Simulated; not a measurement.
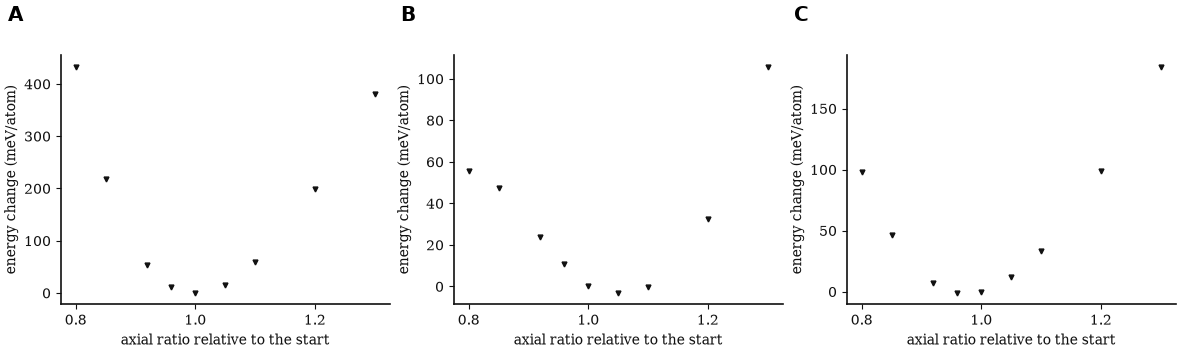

Each panel shows the energy change against relative axial ratio for one of these solids: AlGaAs₂, R3m (No. 160), 22.8 Å³/atom, path axial; Ge, Cmcm (No. 63), 18.3 Å³/atom, path axial; PtSe₂, P-3m1 (No. 164), 20.3 Å³/atom, path axial.

How it was computed, with an electronic-structure code: deformation of a crystal at fixed volume, lengths along the axis scaled against those across it, fractional coordinates fixed, by plane-wave density functional theory with PAW datasets, free energies less that of the undisturbed cell, pressure positive in compression; scalar-relativistic. Level: PBEsol, no spin polarisation.

Question: Which panel belongs to which solid?

Answer: A is AlGaAs₂ (energy change from 0 meV/atom to 433 meV/atom); B is Ge (energy change from −3 meV/atom to 106 meV/atom); C is PtSe₂ (energy change from −1 meV/atom to 184 meV/atom).

For AlGaAs₂, limits of the calculation: gap closes along the scan on a mesh chosen for the insulator; reference crystal is not relaxed; the atomic fractions, and in a volume scan the shape, are frozen while scaling, which makes layered, chain and framework solids too stiff.

For Ge, limits of the calculation: reference crystal is not relaxed; the atomic fractions, and in a volume scan the shape, are frozen while scaling, which makes layered, chain and framework solids too stiff.

For PtSe₂, limits of the calculation: reference crystal is not relaxed; the atomic fractions, and in a volume scan the shape, are frozen while scaling, which makes layered, chain and framework solids too stiff.

Cost: 27 of the runs behind this (PBEsol single point; inputs of 2 to 4 atoms) took 12 to 40 s of wall time each (median 17 s), on one thread of various Intel Xeon processors. Launch command: `dft run input.yaml --threads 1 --pin off --max-ram 2560MiB --backend cpu --events-out ev --progress --plain --runs-dir out`. The hosts were shared with other jobs. The program was a development build.
